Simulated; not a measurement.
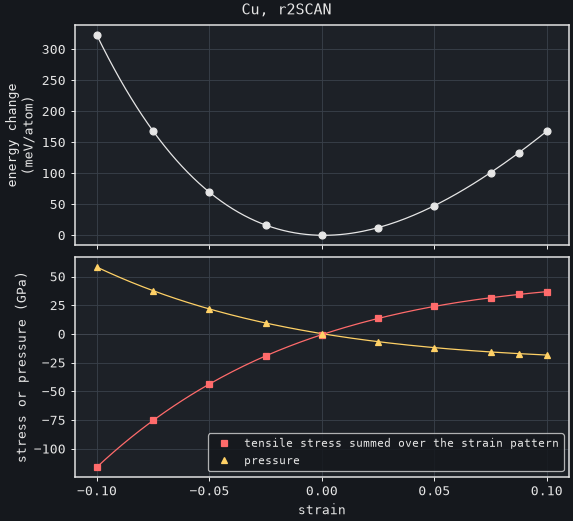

The figure shows the energy change, tensile stress summed over the strain pattern and pressure against strain for Cu, space group I4/mmm (No. 139).

Cell as given: a = 2.461 Å, b = 2.461 Å, c = 2.461 Å, α = 108.22°, β = 108.22°, γ = 112.01°; 1 atom.

Calculation: homogeneous strain of a crystal along one Voigt pattern with engineering shear, fractional coordinates fixed, by plane-wave density functional theory with PAW datasets, free energies less that of the undisturbed cell, pressure positive in compression; scalar-relativistic. Level: r2SCAN, no spin polarisation.

- wave cutoff: 500 eV
- k mesh: 24×24×24
- occupations: Gaussian
- smearing width: 0.15 eV
- k shift: (0, 0, 0) (mesh steps)
- start: as given
- strain pattern: (1, 1, 0, 0, 0, 0) (xx yy zz yz xz xy with engineering shear)

Give the values behind the plot as a table.

| strain | energy change (meV/atom) | tensile stress summed over the strain pattern (GPa) | pressure (GPa) |
| --- | --- | --- | --- |
| −0.1000 | 322 | −116 | 58.2 |
| −0.0750 | 168 | −75 | 37.7 |
| −0.0500 | 69 | −44 | 21.8 |
| −0.0250 | 16 | −19 | 9.6 |
| 0.0000 | 0 | −1 | 0.3 |
| 0.0250 | 12 | 14 | −6.7 |
| 0.0500 | 48 | 24 | −11.9 |
| 0.0750 | 101 | 32 | −15.6 |
| 0.0875 | 133 | 34 | −17.1 |
| 0.1000 | 168 | 37 | −18.3 |

Caveats: reference crystal is not relaxed.

Cost: 10 of the runs behind this (r2SCAN single point) took 15 to 39 s of wall time each (median 26 s), on one thread of Intel Xeon Platinum 8259CL (Skylake/Cascade Lake) or Intel Xeon at 2.7 GHz. Launch command: `dft run input.yaml --threads 1 --pin off --max-ram 2560MiB --backend cpu --events-out ev --progress --plain --runs-dir out`. The hosts were shared with other jobs. The program was a development build.
